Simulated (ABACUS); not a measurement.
## Single-point calculation at one volume of an equation of state of ZrSiO$_{4}$ (part 1 of 3)

System: ZrSiO$_{4}$ (I4₁/amd, 12 atoms in the cell).
Method: Kohn-Sham DFT of a periodic cell, PBE, PseudoDojo NC SR 0.4.1 PBE standard, no spin polarisation (ABACUS 3.10.1).

The structure derives from an entry of the Crystallography Open Database. It belongs to a series of runs on one base structure; here: volume scaled by 0.94.

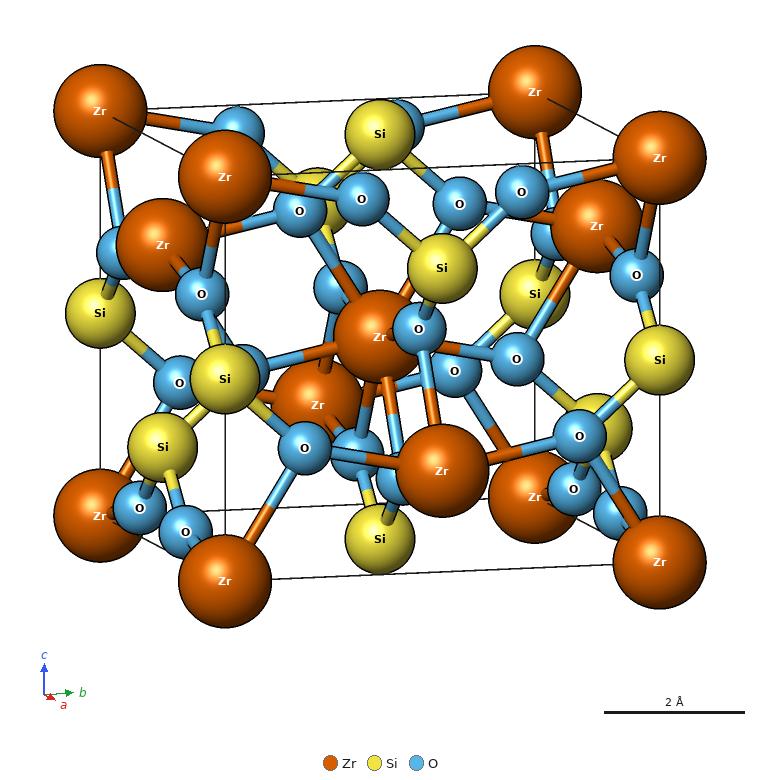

Fig. 1: The input geometry (ball-and-stick view of the cell 2 times as large as that of the calculation, set on its symmetry axes, seen slightly off an axis).

Results in brief

- outcome: converged
- space group (tolerance 0.01 Å): I4₁/amd (141)
- electrons treated: 80
- free energy: −6601.7057 eV
- Fermi energy: 11.701 eV
- gap on the k-point mesh: 4.89 eV
- pressure: 25.63 GPa
- largest force (length of the vector): 1.440 eV/Å
- hardware: 4 threads of Intel Xeon (Granite Rapids), 64 GiB of memory available, shared host
- wall time: 19 s (CPU time 77 s)
- peak memory: 0.76 GiB

Points of doubt noted for this run: home made orbitals. The cell is under a pressure of 26 GPa at this level, so it is not at its volume of zero pressure.

The input
```
INPUT_PARAMETERS
suffix              ZrSiO4
calculation         scf
basis_type          lcao
pseudo_dir          ./
orbital_dir         ./
symmetry            1
dft_functional      pbe
ecutwfc             100
pseudo_rcut         10
nspin               1
nbands              48
ks_solver           genelpa
smearing_method     fd
smearing_sigma      0.00367493
scf_thr             1e-07
scf_nmax            100
mixing_type         broyden
mixing_beta         0.7
cal_force           1
cal_stress          1
out_mul             1
```

File STRU
```
ATOMIC_SPECIES
Zr 91.2240 Zr.upf
Si 28.0850 Si.upf
O 15.9990 O.upf

NUMERICAL_ORBITAL
Zr_confined-atom_8au_3s2p2d1f.orb
Si_confined-atom_7au_2s2p1d.orb
O_confined-atom_6au_2s2p1d.orb

LATTICE_CONSTANT
1.8897261246

LATTICE_VECTORS
-3.2360627101 3.2360627101 2.9299420512
3.2360627101 -3.2360627101 2.9299420512
3.2360627101 3.2360627101 -2.9299420512

ATOMIC_POSITIONS
Direct

Zr
0.0
2
0.0000000000 0.0000000000 0.0000000000 1 1 1
0.7500000000 0.2500000000 0.5000000000 1 1 1

Si
0.0
2
0.5000000000 0.5000000000 0.0000000000 1 1 1
0.2500000000 0.7500000000 0.5000000000 1 1 1

O
0.0
8
0.6797000000 0.4958000000 0.8161000000 1 1 1
0.2458000000 0.9297000000 0.3161000000 1 1 1
0.6797000000 0.8636000000 0.1839000000 1 1 1
0.6136000000 0.9297000000 0.6839000000 1 1 1
0.0703000000 0.3864000000 0.3161000000 1 1 1
0.5042000000 0.3203000000 0.1839000000 1 1 1
0.0703000000 0.7542000000 0.6839000000 1 1 1
0.1364000000 0.3203000000 0.8161000000 1 1 1
```

File KPT
```
K_POINTS
0
Gamma
6 6 6 0 0 0
```

Launched with:
```bash
OMP_NUM_THREADS=1 mpirun -np 4 abacus > log
```

What the program printed
```
ABACUS v3.10.1

               Atomic-orbital Based Ab-initio Computation at UStc

 ------------------------------------------------------------------------------------

 READING GENERAL INFORMATION
                           global_out_dir = OUT.ZrSiO4/
                           global_in_card = INPUT
                               pseudo_dir = ./
                              orbital_dir = ./
                                    DSIZE = 4
                                    GSIZE = 1

 READING UNITCELL INFORMATION
                                    ntype = 3
                  lattice constant (Bohr) = 1.88973
              lattice constant (Angstrom) = 1

 READING ATOM TYPE 1
                               atom label = Zr
                      L=0, number of zeta = 3
                      L=1, number of zeta = 2
                      L=2, number of zeta = 2
                      L=3, number of zeta = 1
             number of atom for this type = 2

 READING ATOM TYPE 2
                               atom label = Si
                      L=0, number of zeta = 2
                      L=1, number of zeta = 2
                      L=2, number of zeta = 1
             number of atom for this type = 2

 READING ATOM TYPE 3
                               atom label = O
                      L=0, number of zeta = 2
                      L=1, number of zeta = 2
                      L=2, number of zeta = 1
             number of atom for this type = 8

                        TOTAL ATOM NUMBER = 12
DIRECT COORDINATES
    atom                   x                   y                   z     mag                  vx                  vy                  vz
taud_Zr1            0.0000000000        0.0000000000        0.0000000000  0.0000        0.0000000000        0.0000000000        0.0000000000
taud_Zr2            0.7500000000        0.2500000000        0.5000000000  0.0000        0.0000000000        0.0000000000        0.0000000000
taud_Si1            0.5000000000        0.5000000000        0.0000000000  0.0000        0.0000000000        0.0000000000        0.0000000000
taud_Si2            0.2500000000        0.7500000000        0.5000000000  0.0000        0.0000000000        0.0000000000        0.0000000000
taud_O1            0.6797000000        0.4958000000        0.8161000000  0.0000        0.0000000000        0.0000000000        0.0000000000
taud_O2            0.2458000000        0.9297000000        0.3161000000  0.0000        0.0000000000        0.0000000000        0.0000000000
taud_O3            0.6797000000        0.8636000000        0.1839000000  0.0000        0.0000000000        0.0000000000        0.0000000000
taud_O4            0.6136000000        0.9297000000        0.6839000000  0.0000        0.0000000000        0.0000000000        0.0000000000
taud_O5            0.0703000000        0.3864000000        0.3161000000  0.0000        0.0000000000        0.0000000000        0.0000000000
taud_O6            0.5042000000        0.3203000000        0.1839000000  0.0000        0.0000000000        0.0000000000        0.0000000000
taud_O7            0.0703000000        0.7542000000        0.6839000000  0.0000        0.0000000000        0.0000000000        0.0000000000
taud_O8            0.1364000000        0.3203000000        0.8161000000  0.0000        0.0000000000        0.0000000000        0.0000000000

                          Volume (Bohr^3) = 828.227
                             Volume (A^3) = 122.73

 Lattice vectors: (Cartesian coordinate: in unit of a_0)
             -3.23606            +3.23606            +2.92994
             +3.23606            -3.23606            +2.92994
             +3.23606            +3.23606            -2.92994
 Reciprocal vectors: (Cartesian coordinate: in unit of 2 pi/a_0)
                   +0           +0.154509           +0.170652
            +0.154509                  +0           +0.170652
            +0.154509           +0.154509                  +0
 The esolver type has been set to : ksdft_lcao

                PAO radial cut off (Bohr) = 10

 Read in pseudopotential file is Zr.upf
                     pseudopotential type = NC
          exchange-correlation functional = PBE
                 nonlocal core correction = 1
                        valence electrons = 12
                                     lmax = 2
                           number of zeta = 4
                     number of projectors = 6
                           L of projector = 0
                           L of projector = 0
                           L of projector = 1
                           L of projector = 1
                           L of projector = 2
                           L of projector = 2
                PAO radial cut off (Bohr) = 10

 Read in pseudopotential file is Si.upf
                     pseudopotential type = NC
          exchange-correlation functional = PBE
                 nonlocal core correction = 1
                        valence electrons = 4
                                     lmax = 2
                           number of zeta = 2
                     number of projectors = 6
                           L of projector = 0
                           L of projector = 0
                           L of projector = 1
                           L of projector = 1
                           L of projector = 2
                           L of projector = 2
                PAO radial cut off (Bohr) = 10

 Read in pseudopotential file is O.upf
                     pseudopotential type = NC
          exchange-correlation functional = PBE
                 nonlocal core correction = 1
                        valence electrons = 6
                                     lmax = 2
                           number of zeta = 2
                     number of projectors = 5
                           L of projector = 0
                           L of projector = 0
                           L of projector = 1
                           L of projector = 1
                           L of projector = 2
     initial pseudo atomic orbital number = 60

 SETUP THE ELECTRONS NUMBER
            electron number of element Zr = 12
      total electron number of element Zr = 24
            electron number of element Si = 4
      total electron number of element Si = 8
             electron number of element O = 6
       total electron number of element O = 48
            AUTOSET number of electrons:  = 80
                           occupied bands = 40
                                   NLOCAL = 182
                                   NBANDS = 48
                                   NBANDS = 48
                                   NLOCAL = 182

%%%%%%%%%%%%%%%%%%%%%%%%%%%%%%%%%%%%%%%%%%%%%%%%%%%%%%%%%%%%%%%%%%%%%%%%%%%%%%%%%%%%%%%%%%%%%%%%%%%%%%%%%%
 Warning: the number of valence electrons in pseudopotential > 4 for Zr: [Kr] 4d2 5s2
 Pseudopotentials with additional electrons can yield (more) accurate outcomes, but may be less efficient.
 If you're confident that your chosen pseudopotential is appropriate, you can safely ignore this warning.
%%%%%%%%%%%%%%%%%%%%%%%%%%%%%%%%%%%%%%%%%%%%%%%%%%%%%%%%%%%%%%%%%%%%%%%%%%%%%%%%%%%%%%%%%%%%%%%%%%%%%%%%%%

 SETUP THE PLANE WAVE BASIS
 energy cutoff for charge/potential (unit:Ry) = 400
            fft grid for charge/potential = [ 72, 72, 72 ]
                        fft grid division = [ 3, 3, 3 ]
        big fft grid for charge/potential = [ 24, 24, 24 ]
                                     nbxx = 3456
                                     nrxx = 93312

 SETUP PLANE WAVES FOR CHARGE/POTENTIAL
                    number of plane waves = 111883
                         number of sticks = 3053

 PARALLEL PW FOR CHARGE/POTENTIAL
     PROC   COLUMNS(POT)             PW
        1            763          27970
        2            763          27970
        3            763          27971
        4            764          27972
 --------------- sum -------------------
        4           3053         111883
                            number of |g| = 5414
                                  max |g| = 36.1788
                                  min |g| = 0.0477459

----------- Double Check Mixing Parameters Begin ------------
mixing_type: broyden
mixing_beta: 0.7
mixing_gg0: 1
mixing_gg0_min: 0.1
mixing_ndim: 8
----------- Double Check Mixing Parameters End ------------

 LATTICE VECTORS: (CARTESIAN COORDINATE: IN UNIT OF A0)
             -3.23606            +3.23606            +2.92994
             +3.23606            -3.23606            +2.92994
             +3.23606            +3.23606            -2.92994
                       right hand lattice = 1
                                   NORM_A = 5.43404
                                   NORM_B = 5.43404
                                   NORM_C = 5.43404
                           ALPHA (DEGREE) = 106.901
                           BETA  (DEGREE) = 106.901
                           GAMMA (DEGREE) = 114.744

 The lattice vectors have been changed (STRU_SIMPLE.cif)

(for optimal symmetric configuration:)
                             BRAVAIS TYPE = 6
                     BRAVAIS LATTICE NAME = 06. Tetrogonal I (body-centered)
                                    ibrav = 6
                                    IBRAV = 6
                                  BRAVAIS = BODY CENTERED TETROGONAL CELL
                       LATTICE CONSTANT A = 6.47213
                                C/A RATIO = 0.905403
Original cell was already a primitive cell.
                        ROTATION MATRICES = 16
              PURE POINT GROUP OPERATIONS = 8
                   SPACE GROUP OPERATIONS = 16
                                       C2 = 3
                                       C3 = 0
                                       C4 = 0
                                       C6 = 0
                                       S1 = 2
                                       S3 = 0
                                       S4 = 2
                                       S6 = 0
                              POINT GROUP = D_2d
               POINT GROUP IN SPACE GROUP = D_4h
```
